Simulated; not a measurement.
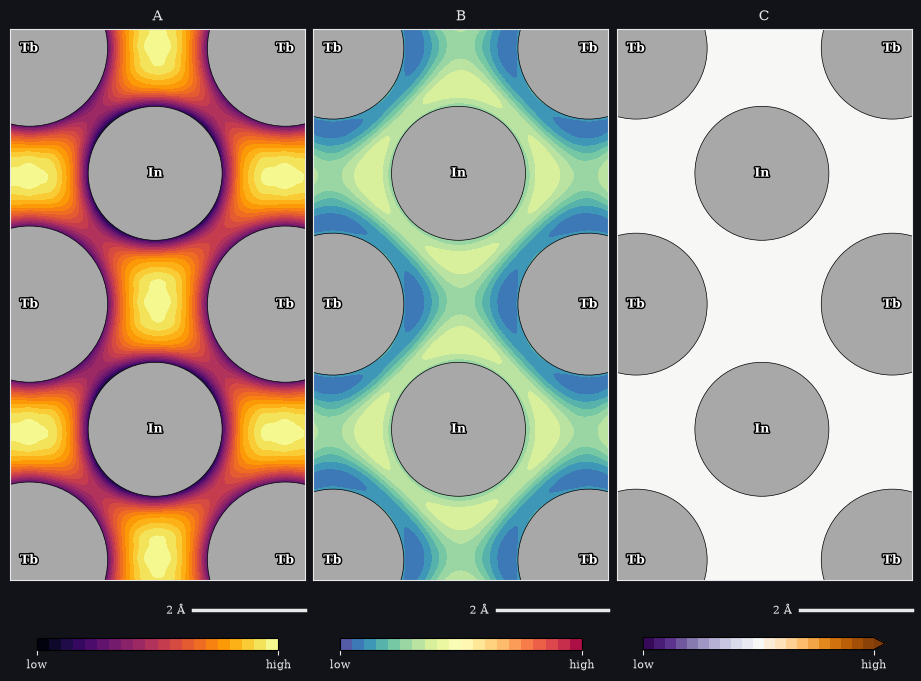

TbIn3: 3 fields on the (100) plane of the conventional cell, with unlabelled colour scales. Grey discs cover the atomic cores.

Space group P1; changed on purpose from its base cell (atoms moved at random by about 0.05 A); computed pressure about 3 GPa in this cell; the SCF solution may not be the lowest one; no Hubbard U on the f states and no spin–orbit coupling; the program warned that an open shell was started evenly filled; spin-polarised.

The calculation used Kohn-Sham DFT of a periodic cell, PBE, built-in PAW.

Q: Which field does each panel show? The fields are: electron localisation function, electrostatic potential energy of an electron and spin density.

A: Panel A: electrostatic potential energy of an electron (low next to the atoms, rising into the space between them). Panel B: electron localisation function. Panel C: spin density (confined to the magnetic sites and close to zero elsewhere). From the grid: Tb–In (3.18 Å): the ELF is about 0.20 at the midpoint (no shared electron pair shows on this line). Tb–In (3.24 Å): the ELF is about 0.20 at the midpoint; no localised pair shows between them.

Timing: a run of the PBE single point behind this (4 atoms in its input) took 3.4 min (wall time) on one thread of Intel Xeon at 2.3 GHz, with a peak memory of 0.83 GiB. Command: `dft run input.yaml --threads 1 --pin off --max-ram 3584MiB --backend cpu --events-out ev --progress --plain --runs-dir out`. The host was shared, and the program was a development build.
